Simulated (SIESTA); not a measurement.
## A series of single points on Ge

System: Ge (Cmmm, 1 atom in the cell).
Method: Kohn-Sham DFT of a periodic cell, PBEsol, PseudoDojo 0.4 standard, converted to PSML, no spin polarisation (SIESTA 5.4.2).

The 7 runs differ only in the geometry, by an even scaling of the cell at fixed fractional positions. The structure derives from a Materials Project entry.

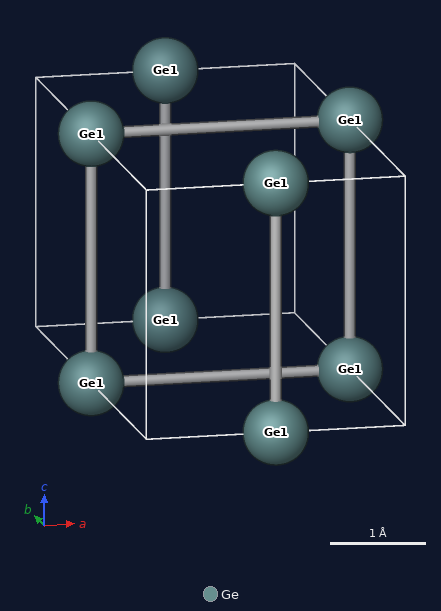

Figure 1. The structure of run 4 (ball-and-stick view of the cell 2 times as large as that of the calculation, set on its symmetry axes, seen slightly off an axis; atoms are numbered from 1 in the order of the input). An atom can appear more than once, as a periodic image.

## Input of run 4
```
SystemName                      Ge
SystemLabel                     Ge
NumberOfSpecies                 1
NumberOfAtoms                   1
%block ChemicalSpeciesLabel
  1  32 Ge
%endblock ChemicalSpeciesLabel

LatticeConstant                 1.0 Ang
%block LatticeVectors
     1.3971490000    -2.6005160000     0.0000000000
     1.3971490000     2.6005160000     0.0000000000
     0.0000000000     0.0000000000     2.6982310000
%endblock LatticeVectors
AtomicCoordinatesFormat         Fractional
%block AtomicCoordinatesAndAtomicSpecies
     0.5000000000     0.5000000000     0.0000000000  1  Ge
%endblock AtomicCoordinatesAndAtomicSpecies

%block kgrid.MonkhorstPack
   11   0   0  0.0
    0  11   0  0.0
    0   0  10  0.0
%endblock kgrid.MonkhorstPack
XC.Functional                   GGA
XC.Authors                      PBEsol
PAO.BasisSize                   DZP
PAO.EnergyShift                 0.003 Ry
Mesh.Cutoff                     800 Ry
OccupationFunction              FD
ElectronicTemperature           0.05 eV
MaxSCFIterations                120
SCF.MustConverge                false
SCF.Mixer.Method                Pulay
SCF.Mixer.Weight                0.25
SCF.Mixer.History               8
SCF.DM.Tolerance                5.0e-05
SCF.H.Tolerance                 1.0e-03 eV
WriteForces                     true
Charge.Mulliken                 end
Charge.Hirshfeld                end
Charge.Voronoi                  end
SaveRho                         true
SaveElectrostaticPotential      true
%block PAO.Basis
  Ge 4
  n=4 0 2
    5.960 0.000
  n=4 1 2
    8.130 0.000
  n=3 2 2
    3.189 0.000
  n=4 2 1
    8.130
%endblock PAO.Basis
```

Command:
```bash
siesta < Ge.fdf > Ge.out 2>&1
```

Run 6 has the same physical settings and fractional positions; its lattice vectors (Å) are:
```
   1.415535   -2.634737    0.000000
   1.415535    2.634737    0.000000
   0.000000    0.000000    2.733738
```

## Results, with one run withheld

```csv
run,volume per atom (Å³),"free energy per atom, from the lowest run given (meV)",pressure (GPa)
1,18.431,2.18,1.73
2,18.823,0.00,0.10
3,19.215,1.29,−1.15
4,19.607,5.90,−2.57
5,19.999,13.54,−3.59
6,20.391,?,?
7,20.783,35.62,−5.46
```

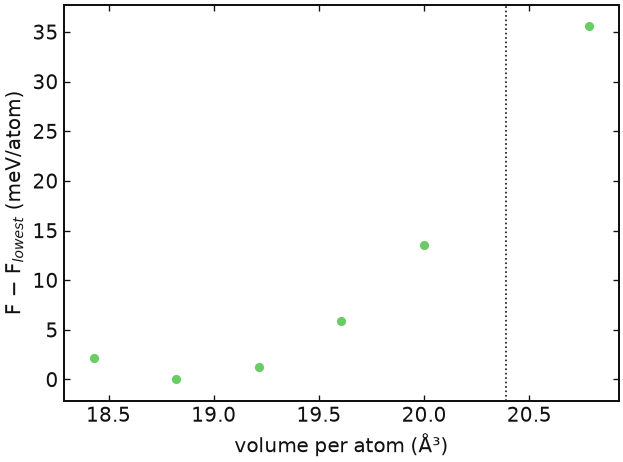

Figure 2. Free energy per atom of the runs given; the dotted line marks run 6.

What should run 6 give?

A cubic polynomial in V^(−2/3) (the Birch–Murnaghan form), fitted to the 6 runs given, misses them by at most 0.08 meV per atom. With x = V^(−2/3) − 0.13826 Å⁻², it reads F = 3.7709 − 2678.7 x + 4.5785e+05 x² + 2.101e+06 x³ (meV per atom). At run 6 it gives 23.46 meV per atom, and the run itself gives 23.39. The slope of the fit gives a pressure −dF/dV of −4.55 GPa there, and the run prints −4.49 GPa. The two needn't agree exactly: the fit is approximate, and the printed stress carries an error of its own. The fit has its minimum at 18.862 Å³ per atom, where V d²F/dV² gives 71.6 GPa. Cell shape and fractional positions are held, so this is the stiffness under even scaling; the relaxed bulk modulus wasn't computed.

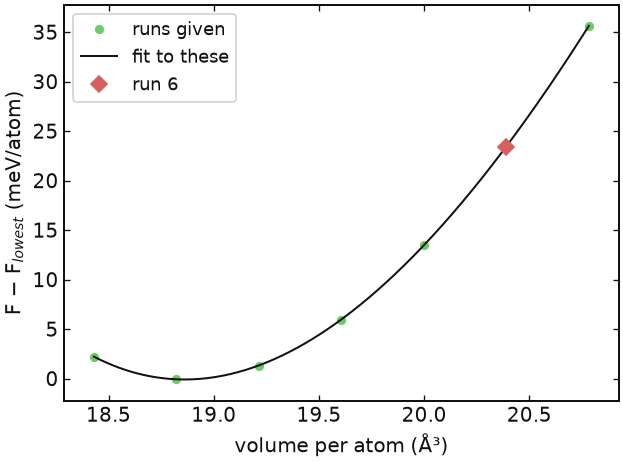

Figure 3. The fit and the withheld run.

## Some lines of the output (run 6)
```
[...]
outcell: Cell volume (Ang**3)        :     20.3913
stepf: Fermi-Dirac step function
siesta: Etot    =     -2426.671971
siesta: FreeEng =     -2426.676077
        iscf     Eharris(eV)        E_KS(eV)     FreeEng(eV)     dDmax    Ef(eV) dHmax(eV)
siesta: E_KS(eV) =            -2426.6973
siesta: E_KS - E_eggbox =     -2426.6973
siesta: Etot    =     -2426.697325
siesta: FreeEng =     -2426.701623
siesta:         Fermi =      -4.894015
siesta: Cell volume =         20.391291 Ang**3
    Orbital volume contribution        =           1.202432 eV
```

Notes: Points of doubt noted for this run: mulliken charges of long orbitals. With a small basis of atomic orbitals these values can differ much from converged plane-wave results.

Timing: 7 timed runs behind this (PBEsol single point) took 33 to 40 s of wall time each (median 37 s), on one thread of Arm Neoverse V2. The hosts were shared with other jobs, which can slow a run.
